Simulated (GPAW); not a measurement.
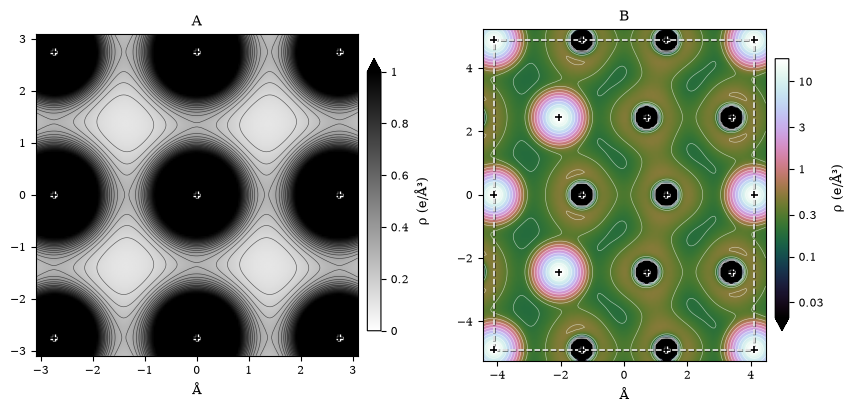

The valence electron density of 2 systems, each on a plane through atoms (crosses mark nuclei in the plane).

Theory: Kohn-Sham DFT of a periodic cell, LDA, GPAW PAW data sets (gpaw-data 1.2.1) (GPAW).

System 1: TiSi2, the (101) plane of the conventional cell. Space group Fddd; a cell that goes back to a database of computed crystals (as listed there, or changed since), not necessarily the ambient phase; computed pressure about −5 GPa in this cell.

```
Ti Si
1.0
     4.77902    0.00000    0.00000
     0.00000    8.23503    0.00000
     0.00000    0.00000    8.52580
Ti Si
8 16
Cartesian
  3.5843 2.0588 2.1314
  1.1948 6.1763 2.1314
  1.1948 2.0588 6.3943
  3.5843 6.1763 6.3943
  2.3895 0.0000 0.0000
  0.0000 4.1175 0.0000
  0.0000 0.0000 4.2629
  2.3895 4.1175 4.2629
  1.1948 0.7200 2.1314
  3.5843 4.8375 2.1314
  3.5843 0.7200 6.3943
  1.1948 4.8375 6.3943
  0.0000 1.3388 0.0000
  2.3895 5.4563 0.0000
  2.3895 1.3388 4.2629
  0.0000 5.4563 4.2629
  1.1948 3.3975 2.1314
  3.5843 7.5150 2.1314
  3.5843 3.3975 6.3943
  1.1948 7.5150 6.3943
  2.3895 2.7787 0.0000
  0.0000 6.8963 0.0000
  0.0000 2.7787 4.2629
  2.3895 6.8963 4.2629
```

System 2: InPd, the (010) plane of the conventional cell. Space group Fm-3m; a generated structure, not necessarily the stable one; computed pressure about −8 GPa in this cell.

```xyz
8
Lattice="5.4921 0.0000 0.0000 0.0000 5.4921 0.0000 0.0000 0.0000 5.4921" Properties=species:S:1:pos:R:3 pbc="T T T"
In    0.0000    0.0000    0.0000
In    2.7461    2.7461    0.0000
In    2.7461    0.0000    2.7461
In    0.0000    2.7461    2.7461
Pd    2.7461    0.0000    0.0000
Pd    0.0000    2.7461    0.0000
Pd    0.0000    0.0000    2.7461
Pd    2.7461    2.7461    2.7461
```

Q: Which map belongs to which system?

A: Panel A is system 2, InPd: the plane holds In and Pd. In–Pd (2.75 Å): the density is about 0.3 e/Å³ at the midpoint. Panel B is system 1, TiSi2: the plane holds Ti and Si. Si–Si (2.52 Å): ρ at the midpoint is about 0.4 e/Å³.

Of two timed runs behind this (inputs of 2 to 6 atoms), the shorter took 24 s of wall time and the longer 34 s, on one thread of Arm Neoverse V2 or Intel Xeon Platinum 8375C (Ice Lake). For example: LDA single point, 24 s. The hosts were shared with other jobs.
